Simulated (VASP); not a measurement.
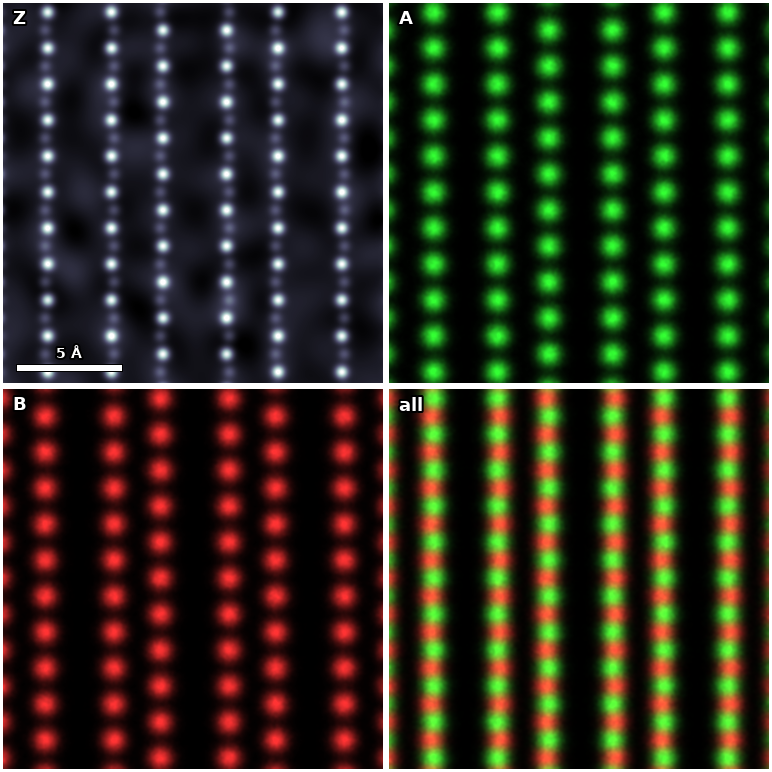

GeS (Cmcm, No. 63) along [201]. Panel Z: Simulated incoherent Z contrast: every atom adds Z^1.8 spread by a probe of 0.50 Å full width; channelling and multiple scattering are left out. The probe carries 25 % of its weight in a tail 2.5 times as wide. The speckle of an amorphous layer was added. The other panels are simulated element maps (the number of atoms of one element along the beam, blurred by 0.9 Å, with counting noise; each on its own scale, no channelling); the last overlays them. Atomic positions: a cell listed in the Materials Project, as set up for an electronic-structure calculation.

```cif
data_structure
_symmetry_space_group_name_H-M 'Cmcm'
_symmetry_Int_Tables_number 63
_cell_length_a 3.8682
_cell_length_b 11.0580
_cell_length_c 3.8618
_cell_angle_alpha 90.000
_cell_angle_beta 90.000
_cell_angle_gamma 90.000
_cell_volume 165.19
loop_
_atom_site_label
_atom_site_type_symbol
_atom_site_symmetry_multiplicity
_atom_site_Wyckoff_symbol
_atom_site_fract_x
_atom_site_fract_y
_atom_site_fract_z
_atom_site_occupancy
Ge1 Ge 4 c 0.50000 0.36170 0.75000 1
S1 S 4 c 0.50000 0.14910 0.75000 1
```

> Which element does each lettered map show?

A: Ge, B: S. The projected cell (1.73 × 5.60 Å, 99°) holds 4 columns: 2 of Ge and 2 of S. No column is shared by two of the mapped elements.

Run time: the PBE single point behind this (4 atoms in its input) took 3.7 min (wall time) on one MPI rank of AMD EPYC 7R43 (Zen 3). Launch command: `mpirun -np 1 vasp_std > vasp.out`. The host was shared, so the time is rough.
